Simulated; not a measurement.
# CuCl2 (I4/mmm): a series of runs

Runs on CuCl2. Level: r2SCAN+U. Tasks: relaxation of cell and atoms.

Everything below comes from runs of the program. Logs are shortened: lines on timing, memory, paths and dates and some standing lists are left out, and cuts for length are marked.

**1. The structure**

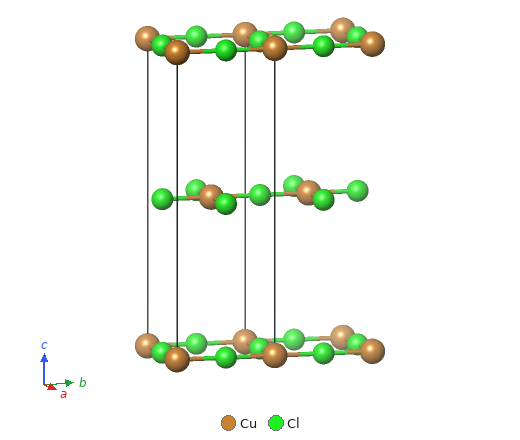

The structure, seen slightly off an axis (copper orange, chlorine green).

Measurements of this composition are mostly on another form, of space group No. 12.

**2. Relaxation of cell and atoms, r2SCAN+U**

Contents of input.yaml:

```yaml
crystal:
  lattice:
    - [-2.254859, 2.254859, 6.859903]
    - [2.254859, -2.254859, 6.859903]
    - [2.254859, 2.254859, -6.859903]
  atoms:
    - { symbol: Cu, position: [0.0, 0.0, 0.0] }
    - { symbol: Cl, position: [0.0, 0.5, 0.5] }
    - { symbol: Cl, position: [0.5, 0.0, 0.5] }
hamiltonian:
  xc: r2scan
  pseudopotentials: { kind: paw }
  hubbard: { sites: [{ species: Cu, l: d, u_eff: 4.0 }] }
kpoints:
  mp_grid: { grid: [8, 8, 8] }
scf:
  occupations: { method: fermi_dirac, width: 0.05 }
output:
  forces: true
  stress: true
  eigenvalues: true
relax:
  f_tol: 0.01
  max_steps: 40
  cell: { stress_tol: 0.05 }
```

Potentials or basis: built-in PAW.

On the command line:

```console
> dft run input.yaml --threads 2 --pin off --max-ram 5632MiB --backend cpu --events-out ev --progress --plain --runs-dir out
```

Log:

```text
Warning: RAYON_NUM_THREADS=2 ignored (pool sized by the plan → 2); use --threads N
basis.fft_grid_basis auto: the FFT boxes are laid along the combinations [[1, 0, 1], [0, 1, 1], [0, 0, 1]] of the cell's own vectors, 4.510, 4.510 and 7.565 Å long. The dense box has 36×36×60 points. Along the cell's own vectors, as sized, it would have 60×60×60, 2.78 times as many. Of the 16 symmetry operations that the crystal satisfies within crystal.symmetry.tolerance (time reversal apart; of a slab, those that keep its plane) the dense box along the cell's own vectors carries 16, and the one as laid loses 12 of those. basis.fft_grid_basis: typed keeps the cell's own vectors: state it where this run's energies or levels are differenced outside the engine with another run's, or held beside a run that keeps those vectors.
Cu: projections on atomic orbitals take those of the free atom [Ne] 3s2 3p6 3d10 4s1, of charge +0.00 (hamiltonian.pseudopotentials.projection_atoms); the dataset's partial waves leave at most 2.0e-6 of an orbital's norm unspanned inside its sphere
Cl: projections on atomic orbitals take those of the free atom [Ne] 3s2 3p5, of charge +0.00 (hamiltonian.pseudopotentials.projection_atoms); the dataset's partial waves leave at most 2.1e-7 of an orbital's norm unspanned inside its sphere
Engine: dft, aarch64-unknown-linux-gnu
Pseudopotentials: kind: paw
Pseudopotential: Cu, paw, valence charge 19, recommended cutoff 500 eV (meta_gga), Cu.paw
Pseudopotential: Cl, paw, valence charge 7, recommended cutoff 500 eV (meta_gga), Cl.paw
Functional definition: r2SCAN
  parameter k0 = 0.174
  parameter k1 = 0.065
  parameter a1 = 4.9479
  exchange = r2scan_x(k0 = k0, k1 = k1, a1 = a1)
  correlation = r2scan_c
Crystal: 3 atoms, lattice volume = 139.514 Å³
Basis set: ecut = 500 eV, 3509 PW (Γ), FFT grids on a1+a3, a2+a3, a3, exchange–correlation on 144×144×240 points (64 copies of the dense FFT grid, shifted against one another)
Bands: 21, of which v1, the nominal top of the filled ones, is band 17 counted from 1 (16 counted from 0)
Symmetry: 16 space group operations
Space group: I4/mmm (ITA 139), of the structure as read, at distance tolerance 5.2e-5 Å
k-points: 59 of 512
Non-local potential: Cu, projectors of the file, l = 0: 3, l = 1: 2, l = 2: 3, l = 3: 1
Non-local potential: Cl, projectors of the file, l = 0: 2, l = 1: 2, l = 2: 2
PAW form: soft (Blöchl's): semilocal exchange-correlation on the pseudo side does not see the compensation charge
PAW frozen core: Cu, regenerated for the run's functional (the file was generated under x = pbe(κ = 0.804, μ = 0.2195149727645171), c = pbe(β = 0.06672455060314922))
PAW frozen core: Cl, regenerated for the run's functional (the file was generated under x = pbe(κ = 0.804, μ = 0.2195149727645171), c = pbe(β = 0.06672455060314922))
PAW one-centre angular grid: Cu, 590 points (default); XC on 160 Gauss nodes
PAW one-centre angular grid: Cl, 302 points (default); XC on 160 Gauss nodes
Initial density: superposition of atomic densities (chi_scale 0.1, normalization cell, long waves of neutral atoms under a Hubbard term (reshape's long-wave potential 0.02 eV rms, cloud 2.34 Å wide))
Initial wavefunctions: pseudopotential atomic-orbital guess
Functional: x = r2scan, c = r2scan; τ floored in thin density (d = 2e-4 eV/Å³)
SCF iter   1: F=—  HF=-8800.291603 eV  |F-HF|=—  |Δ(HF+E_count)|=         —  Δρ=7.51e-2  dr2=6.47e0  dr2_τ=2.33e-2  ethr=3.10e-3  ⟨swp⟩=7.5  Hψ=6572  notcnv=0
preconditioner: auto → LDOS  [insulator: Δε(μ)=0.211 eV  Ē_g=12.580 eV  σ=0.050 eV  W_gap=0.66  n_scr=24 (ndim 8)  ℏωp=15.7 eV  f_vac=0.507  D(μ)=1.37/eV (n_scr^D=2)  ε∞_Penn≈2.6  β→1.0]
SCF iter   2: F=—  HF=-8816.788966 eV  |F-HF|=—  |Δ(HF+E_count)|=    1.65e1  Δρ=3.70e-1  dr2=1.34e2  dr2_τ=6.37e-1  ethr=3.10e-3  ⟨swp⟩=4.4  Hψ=4172  notcnv=0  defer=1  recentre
SCF iter   3: F=—  HF=-8799.081076 eV  |F-HF|=—  |Δ(HF+E_count)|=    1.77e1  Δρ=3.01e-2  dr2=1.13e0  dr2_τ=1.56e-2  ethr=3.10e-3  ⟨swp⟩=3.9  Hψ=4447  notcnv=0
SCF iter   4: F=—  HF=-8798.906185 eV  |F-HF|=—  |Δ(HF+E_count)|=   1.75e-1  Δρ=9.97e-3  dr2=6.60e-2  dr2_τ=1.42e-3  ethr=3.10e-3  ⟨swp⟩=2.2  Hψ=2346  notcnv=0  defer=3
SCF iter   5: F=—  HF=-8798.926449 eV  |F-HF|=—  |Δ(HF+E_count)|=   2.03e-2  Δρ=9.79e-3  dr2=9.50e-2  dr2_τ=7.71e-4  ethr=2.00e-4  ⟨swp⟩=2.8  Hψ=2736  notcnv=0  defer=10
SCF iter   6: F=—  HF=-8798.913623 eV  |F-HF|=—  |Δ(HF+E_count)|=   1.28e-2  Δρ=1.76e-3  dr2=2.83e-3  dr2_τ=1.73e-4  ethr=2.00e-4  ⟨swp⟩=2.5  Hψ=2000  notcnv=0  defer=10
SCF iter   7: F=—  HF=-8798.915335 eV  |F-HF|=—  |Δ(HF+E_count)|=   1.71e-3  Δρ=1.41e-3  dr2=1.73e-3  dr2_τ=3.21e-5  ethr=8.56e-6  ⟨swp⟩=2.7  Hψ=2444  notcnv=0  defer=10
SCF iter   8: F=—  HF=-8798.915209 eV  |F-HF|=—  |Δ(HF+E_count)|=   1.25e-4  Δρ=3.13e-4  dr2=7.39e-5  dr2_τ=3.48e-6  ethr=5.23e-6  ⟨swp⟩=2.0  Hψ=2084  notcnv=0  defer=10
SCF iter   9: F=—  HF=-8798.915289 eV  |F-HF|=—  |Δ(HF+E_count)|=   7.93e-5  Δρ=1.09e-4  dr2=1.21e-5  dr2_τ=4.06e-7  ethr=2.24e-7  ⟨swp⟩=2.1  Hψ=2102  notcnv=0  defer=10
SCF iter  10: F=—  HF=-8798.915287 eV  |F-HF|=—  |Δ(HF+E_count)|=   2.12e-6  Δρ=2.25e-5  dr2=2.65e-7  dr2_τ=1.73e-8  ethr=3.66e-8  ⟨swp⟩=2.2  Hψ=1838  notcnv=0  defer=10
SCF iter  11: F=-8798.915286 eV  HF=-8798.915286 eV  |F-HF|=4.34e-8  |Δ(HF+E_count)|=   3.37e-7  Δρ=6.60e-6  dr2=2.93e-8  dr2_τ=1.35e-9  ethr=3.03e-10  ⟨swp⟩=7.4  Hψ=5944  notcnv=0
SCF 1 converged in 11 iterations: F = -8798.915286 eV  dr2 = 2.93e-8
relax step   1: F+E_penalty+E_count = -8798.91528622 eV  Δ(F+E_penalty+E_count) = +0.000e0 eV  max|allowed force component| = 1.795e-29 eV/Å  Δτ_max = 0.0000 Å  P = -0.063 GPa  Ω = 139.514 Å³  (11 SCF iters, dr2 threshold 1.00e-7 eV, accepted)
Crystal: 3 atoms, lattice volume = 139.348 Å³
Basis set: ecut = 500 eV, 3493 PW (Γ), FFT grids on a1+a3, a2+a3, a3, exchange–correlation on 144×144×240 points (64 copies of the dense FFT grid, shifted against one another)
Initial density: handed on by an earlier stage of this run
Initial wavefunctions: those handed on with the density
iter 1 solved again at ethr=1.42e-8 eV; its pass at ethr=3.10e-3 eV (dr2=4.69e-6 eV) is discarded
SCF iter   1: F=—  HF=-8798.915322 eV  |F-HF|=—  |Δ(HF+E_count)|=         —  Δρ=3.51e-5  dr2=4.08e-6  dr2_τ=2.08e-5  ethr=1.42e-8  ⟨swp⟩=2.0  Hψ=7100  notcnv=0
preconditioner: auto → LDOS  [insulator: Δε(μ)=0.156 eV  Ē_g=11.586 eV  σ=0.050 eV  W_gap=0.59  n_scr=24 (ndim 8)  ℏωp=15.7 eV  f_vac=0.527  D(μ)=1.33/eV (n_scr^D=2)  ε∞_Penn≈2.8  β→1.0]
SCF iter   2: F=—  HF=-8798.915360 eV  |F-HF|=—  |Δ(HF+E_count)|=   3.83e-5  Δρ=1.31e-4  dr2=1.96e-5  dr2_τ=3.12e-7  ethr=1.24e-8  ⟨swp⟩=2.4  Hψ=2248  notcnv=0  recentre
SCF iter   3: F=—  HF=-8798.915357 eV  |F-HF|=—  |Δ(HF+E_count)|=   2.97e-6  Δρ=3.61e-5  dr2=1.14e-6  dr2_τ=6.97e-9  ethr=1.24e-8  ⟨swp⟩=2.0  Hψ=2135  notcnv=0
SCF iter   4: F=—  HF=-8798.915357 eV  |F-HF|=—  |Δ(HF+E_count)|=   2.89e-7  Δρ=1.39e-5  dr2=2.32e-7  dr2_τ=2.42e-9  ethr=3.45e-9  ⟨swp⟩=2.2  Hψ=1908  notcnv=0
SCF iter   5: F=-8798.915357 eV  HF=-8798.915357 eV  |F-HF|=4.51e-9  |Δ(HF+E_count)|=   3.27e-8  Δρ=2.35e-6  dr2=4.76e-9  dr2_τ=4.12e-10  ethr=5.96e-11  ⟨swp⟩=3.4  Hψ=5120  notcnv=0
SCF 2 converged in 5 iterations: F = -8798.915357 eV  dr2 = 4.76e-9
relax step   2: F+E_penalty+E_count = -8798.91535701 eV  Δ(F+E_penalty+E_count) = -7.079e-5 eV  max|allowed force component| = 1.716e-29 eV/Å  Δτ_max = 0.0000 Å  P = -0.034 GPa  Ω = 139.348 Å³  energy of the carried Pulay correction = +1.835e-5 eV  (5 SCF iters, dr2 threshold 1.97e-8 eV, accepted)
Initial wavefunctions: pseudopotential atomic-orbital guess (no wavefunctions were taken with the density)
iter 1 solved again at ethr=1.84e-7 eV; its pass at ethr=3.10e-3 eV (dr2=6.08e-5 eV) is discarded
SCF iter   1: F=—  HF=-8798.915256 eV  |F-HF|=—  |Δ(HF+E_count)|=         —  Δρ=2.56e-6  dr2=4.74e-9  dr2_τ=1.71e-9  ethr=1.84e-7  ⟨swp⟩=3.0  Hψ=10308  notcnv=0
eigensolver tolerance schedule: the retry pair's looser diagonalisation over-reported the residual by 12831.07 of it (diagonalisation noise at 3.22 of the residual, at the tolerance the schedule requests for it); recorded, not acted on — ethr = c·dr2/N_el stays at c = 1.0e-1
preconditioner: auto → LDOS  [insulator: Δε(μ)=0.156 eV  Ē_g=11.584 eV  σ=0.050 eV  W_gap=0.59  n_scr=24 (ndim 8)  ℏωp=15.7 eV  f_vac=0.527  D(μ)=1.34/eV (n_scr^D=2)  ε∞_Penn≈2.8  β→1.0]
SCF iter   2: F=—  HF=-8798.915336 eV  |F-HF|=—  |Δ(HF+E_count)|=   7.96e-5  Δρ=6.14e-6  dr2=3.43e-8  dr2_τ=2.66e-10  ethr=1.44e-11  ⟨swp⟩=3.2  Hψ=2841  notcnv=0
SCF iter   3: F=—  HF=-8798.915336 eV  |F-HF|=—  |Δ(HF+E_count)|=   3.77e-9  Δρ=7.33e-6  dr2=4.99e-8  dr2_τ=4.94e-10  ethr=1.44e-11  ⟨swp⟩=2.6  Hψ=2435  notcnv=0
SCF iter   4: F=—  HF=-8798.915336 eV  |F-HF|=—  |Δ(HF+E_count)|=   1.05e-8  Δρ=1.03e-6  dr2=8.77e-10  dr2_τ=1.83e-11  ethr=1.44e-11  ⟨swp⟩=2.0  Hψ=2192  notcnv=0
SCF iter   5: F=-8798.915336 eV  HF=-8798.915336 eV  |F-HF|=2.36e-11  |Δ(HF+E_count)|=  3.20e-10  Δρ=1.82e-7  dr2=2.39e-11  dr2_τ=2.29e-12  ethr=1.00e-12  ⟨swp⟩=5.5  Hψ=6925  notcnv=0
SCF 3 converged in 5 iterations: F = -8798.915336 eV  dr2 = 2.39e-11
relax step   3: F+E_penalty+E_count = -8798.91533554 eV  Δ(F+E_penalty+E_count) = +2.147e-5 eV  max|allowed force component| = 1.591e-29 eV/Å  Δτ_max = 0.0000 Å  P = -0.034 GPa  Ω = 139.348 Å³  stress off target by 4.59e-2 GPa  SCF on the basis re-selected at this cell (its energy is not comparable with the rows above)  (5 SCF iters)
basis re-selected at this cell: Δ(F+E_penalty+E_count) = +2.147e-5 eV, ΔP = -0.000 GPa vs the last step (what re-selecting the basis moved, of the pressure what is left beyond the Pulay correction that the steps carried, after the strain that the cell walked since its last selection, with what the two solves' SCF thresholds leave and, on support functions, any second-order correction that the steps lacked; it is no measure of the basis error at this ecutwfc). This SCF's stress stands 4.59e-2 GPa from its target on what of the cell is left free (relax.cell.stress_tol is 5.00e-2 GPa) and its largest allowed force component is 1.59e-29 eV/Å (relax.f_tol is 1.00e-2 eV/Å): within both
SCF converged after 5 iterations
Free energy (F): -8798.915336 eV
Harris-Foulkes:  -8798.915336 eV  (|F-HF|=2.36e-11)
Internal energy: -8798.903202 eV  (E = F + TS)
E sigma→0 (E₀):  -8798.909269 eV
Entropy (-TS):   -0.012134 eV (-4.045 meV/atom)
Fermi energy:    -2.281388 eV
--- Per-component energies (eV) ---
  E_band       = -837.813320
  E_kinetic    = 618.438902
  E_local      = -9482.323708  (includes V_loc(G=0)·N_el)
  E_nonlocal   = 462.884501
  E_hartree    = 4221.952550
  E_xc         = -287.964112
  E_vxc        = -388.183583  (∫ρ·V_xc dr)
  E_hubbard    = 0.617124  (on-site DFT+U / exact-exchange correction)
  E_vhub       = -18.045432  (the Hubbard potential's part of the band-sum identity)
  E_paw        = -3019.606192  (= ΣΔE_a)
  E_vpaw       = -497.314327  (= ΣTr[D̂ρ^β])
  E_aug_tail   = 0.000208  (compensation charges beyond the density's cutoff)
  E_vtau       = 22.824736  (kinetic-family band-sum trace: ∫τ·v_τ [+ j·A + Jᵃ·Aᵃ] dr)
  E_ewald      = -1312.328554
  E_core_change = -0.573922  (= ΣΔE_core)
  E_smearing   = -0.012134  (= −TS)
  E_closure    = 0.000000  (closes the sum)
  Σ components = -8798.915336   (vs F -8798.915336, Δ=0.00e0)
--- Forces (eV/Å), atoms counted from 1 ---
  atom   1  Cu     0.00000000     0.00000000    -0.00000000
  atom   2  Cl    -0.00000000     0.00000000     0.00000000
  atom   3  Cl    -0.00000000     0.00000000    -0.00000000
  max |Σ_I F_I| component: 2.33e-29 eV/Å
--- Stress (GPa, compression-positive) ---
       -0.045868       0.000000      -0.000000
        0.000000      -0.045868      -0.000000
       -0.000000       0.000000      -0.010769
  P = ⅓ Tr σ = -0.0342 GPa (-0.342 kbar)
--- Band table (eV; the first three rows and the last of 59) ---
  k-point 0: bands = ["-116.8261", "-72.8209", "-72.8209", "-72.3990", "-17.4829", "-16.3652", "-6.0407", "-6.0407", "-5.5863", "-5.1618", "-5.1618", "-4.8647", "-4.6091", "-4.3366", "-3.2600", "-2.9129", "-2.9129", "1.7851", "4.2816", "6.5139", "7.4645"]
  k-point 1: bands = ["-116.8261", "-72.8209", "-72.8209", "-72.3990", "-17.3843", "-16.4210", "-6.4573", "-6.2482", "-5.6837", "-5.3371", "-5.2516", "-4.7476", "-4.3024", "-3.9528", "-3.2575", "-3.2138", "-2.6236", "2.4220", "4.5582", "6.0595", "7.9008"]
  k-point 2: bands = ["-116.8261", "-72.8209", "-72.8209", "-72.3990", "-17.1296", "-16.5493", "-7.2459", "-6.6092", "-6.1330", "-5.5403", "-5.4489", "-4.5853", "-3.7527", "-3.6633", "-3.1189", "-3.1050", "-1.8635", "3.8041", "5.0486", "5.4096", "7.5909"]
  k-point 58: bands = ["-116.8261", "-72.8209", "-72.8209", "-72.3990", "-17.4827", "-16.3653", "-6.0409", "-6.0409", "-5.5863", "-5.1617", "-5.1617", "-4.8626", "-4.6241", "-4.3366", "-3.2576", "-2.9129", "-2.9129", "1.8653", "4.6097", "5.8091", "8.2145"]
Occupation matrices written to <dir>
--- Relaxed structure (2 steps of the walk, 2 accepted, 1 SCFs on fresh bases) ---
  F+E_penalty+E_count = -8798.91533554 eV   max|allowed force component| = 1.591e-29 eV/Å   (the final SCF, on the basis selected at the relaxed cell)
  cell:  # Å, volume = 139.3484 Å³
    - [-2.2539117361919456, 2.2539117361919456, 6.857535966019371]
    - [2.2539117361919456, -2.2539117361919456, 6.857535966019371]
    - [2.2539117361919456, 2.2539117361919456, -6.857535966019371]
  atoms:
    - { symbol: Cu, position: [-6.603337552527971e-38, 1.9114924494263504e-37, 1.2511586941682336e-37] }
    - { symbol: Cl, position: [5.865547785348255e-38, 0.5, 0.5] }
    - { symbol: Cl, position: [0.5, -2.4718331405430797e-37, 0.5] }
```

Run time: 44 s. Hardware: 2 threads of Arm Neoverse V1, shared host; peak memory 0.94 GiB.

What came out:

* Free energy: -8798.9153 eV
* Relaxed volume: 46.45 Å³/atom
* Relaxed cell: a = 7.562 Å, b = 7.562 Å, c = 7.562 Å, α = 145.32°, β = 145.32°, γ = 49.86°
* Space group after relaxing (to 0.05 Å): I4/mmm (No. 139)
* Energy gained by relaxing: 0.0 meV/atom
* Ionic steps: 3
* Pressure after relaxing: 0.0 GPa
* Band gap on the k mesh: none (metal or under the smearing width)

Final structure:
```
CELL_PARAMETERS angstrom
-2.25391 2.25391 6.85754
2.25391 -2.25391 6.85754
2.25391 2.25391 -6.85754
ATOMIC_POSITIONS crystal
Cu 0.00000 0.00000 0.00000
Cl 0.00000 0.50000 0.50000
Cl 0.50000 0.00000 0.50000
```

Eigenvalues of the final occupation matrices:
| site | spin | trace | eigenvalues |
| --- | --- | --- | --- |
| site 1 | 1 | 4.82 | 0.84 0.99 1.00 1.00 1.00 |

Caveat: the plane-wave basis is chosen anew once the cell has moved, so the energies of steps on either side of that aren't comparable; an odd number of electrons without spin polarisation forces a metal; a magnetic or distorted state may lie lower; the run has no spin polarisation, which matters if the crystal is magnetic; U without spin polarisation on a metal has little footing; the PAW data sets come from PBE, with cores solved anew for the run's functional, which leaves a small shift of forces and pressure.

(Part 1 of 2 ends here.)
